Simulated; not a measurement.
# Cu3N (Pm-3m): breakdown of dispersion, smearing and cutoff terms in Python

Wanted for Cu3N (Pm-3m): a breakdown of dispersion, smearing and cutoff terms.

The COD entry's cell or inner coordinates are ideal or old and differ from later refinements, so a difference from it is no clean test against experiment.

Computed with the Python package of the program. The levels of theory stand in the script.

### Step 1. The system

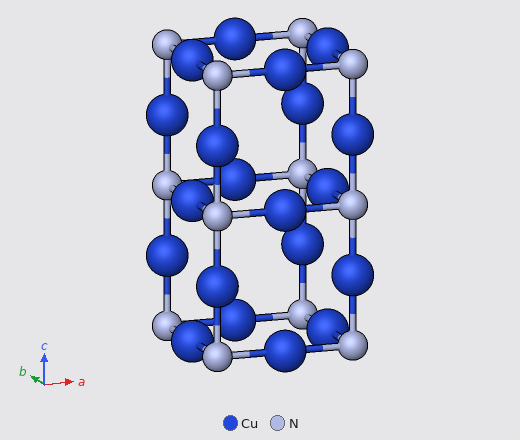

The starting structure, viewed slightly off an axis; copper blue, nitrogen light blue. 1×1×2 cells are drawn. Atoms on cell faces are repeated.

No structure file is read: the coordinates are typed or built in the script.

### Step 2. The code

terms.py

```python
"""Dispersion, smearing and cutoff parts of the energy of Cu3N."""

import dft as az
from pymatgen.core import Lattice, Structure
from pymatgen.io.ase import AseAtomsAdaptor


def main() -> None:
    pmg_structure = Structure(
        Lattice([(3.807, 0.0, 0.0), (0.0, 3.807, 0.0), (0.0, 0.0, 3.807)]),
        ["Cu", "Cu", "Cu", "N"],
        [
            (0.5, 0.0, 0.0),
            (0.0, 0.5, 0.0),
            (0.0, 0.0, 0.5),
            (0.0, 0.0, 0.0),
        ],
    )
    crystal = az.Crystal.from_ase(AseAtomsAdaptor.get_atoms(pmg_structure))

    setup = (
        crystal.calculation()
        .kpoints(5)
        .occupations("gaussian", width=0.02)
    )
    with_term = setup.functional("pbesol", dispersion="d3bj").basis(380).cutoff_correction(530).run(threads=1, pin="off").report
    without = setup.functional("pbesol").basis(380).run(threads=1, pin="off").report
    finer = setup.functional("pbesol").basis(530).run(threads=1, pin="off").report
    removed = az.free_energy_without(with_term, az.EnergyTerm.DISPERSION)
    print(f"dispersion term            {with_term['components']['e_disp']:.5f} eV")
    print(f"F less dispersion          {removed:.5f} eV, run without it {without['free_energy_ev']:.5f} eV")
    print(f"F less smearing term       {az.free_energy_without(without, az.EnergyTerm.SMEARING):.5f} eV")
    print(f"estimated gain to 530 eV   {with_term['cutoff_correction']['energy_ev']:.5f} eV, found {finer['free_energy_ev'] - without['free_energy_ev']:.5f} eV")


if __name__ == "__main__":
    main()
```

### Step 3. The input behind the calls

The package turns the script's settings into the engine's input (first run):

```yaml
crystal:
  lattice:
    - [3.807, 0.0, 0.0]
    - [0.0, 3.807, 0.0]
    - [0.0, 0.0, 3.807]
  atoms:
    - { symbol: Cu, position: [0.5, 0.0, 0.0] }
    - { symbol: Cu, position: [0.0, 0.5, 0.0] }
    - { symbol: Cu, position: [0.0, 0.0, 0.5] }
    - { symbol: "N", position: [0.0, 0.0, 0.0] }
basis:
  ecutwfc: 380.0
kpoints:
  mp_grid:
    grid: [5, 5, 5]
hamiltonian:
  xc: pbesol
  dispersion: d3bj
scf:
  occupations:
    method: gaussian
    width: 0.02
output:
  cutoff_correction: 530.0
```

### Step 4. Running it

Run with:

```sh
python terms.py
```

The program printed:

```text
DeckWarning: basis.ecutwfc = 380 eV is below the records' recommended 420 eV, and the density's cutoff is lower with it unless basis.ecutrho_ratio is high enough to keep the records' density cutoff: compare with a run at a higher cutoff
dispersion term            -1.22635 eV
F less dispersion          -20143.64171 eV, run without it -20143.64171 eV
F less smearing term       -20143.64171 eV
estimated gain to 530 eV   -0.03673 eV, found -0.03653 eV
```

(Warnings from the package without file and line.)

It took 4.8 s on 1 thread of Arm Neoverse V1, shared host; peak memory 0.43 GiB.

### Step 5. Inputs of later runs

The engine's inputs for the other runs:

Run 2, against run 1:

```diff
@@ -18 +17,0 @@
-  dispersion: d3bj
@@ -23,2 +21,0 @@
-output:
-  cutoff_correction: 530.0
```

Run 3, against run 1:

```diff
@@ -12 +12 @@
-  ecutwfc: 380.0
+  ecutwfc: 530.0
@@ -18 +17,0 @@
-  dispersion: d3bj
@@ -23,2 +21,0 @@
-output:
-  cutoff_correction: 530.0
```

Lines on the test bed's own set-up are left out of the output.

### Step 6. What each run gave

One row for each of the 3 runs:

| run | cutoff (eV) | dispersion | energy (eV/atom) | SCF cycles | CPU time (s) |
| --- | --- | --- | --- | --- | --- |
| 1 | 380 | d3bj | -5036.2170 | 8 | 1.2 |
| 2 | 380 | not set | -5035.9104 | 8 | 0.95 |
| 3 | 530 | not set | -5035.9196 | 8 | 1.4 |

### Step 7. Outcome

```
       quantity        value
dispersion term  -1.22635 eV
  runs compared            3
```

What this shows: All 3 runs converged. The cutoff lies under the one recommended for these potentials in some of the runs. The run is spin-unpolarised. Of the deposited cell: the entry's cell lengths or inner coordinates differ somewhat from later room-temperature determinations.
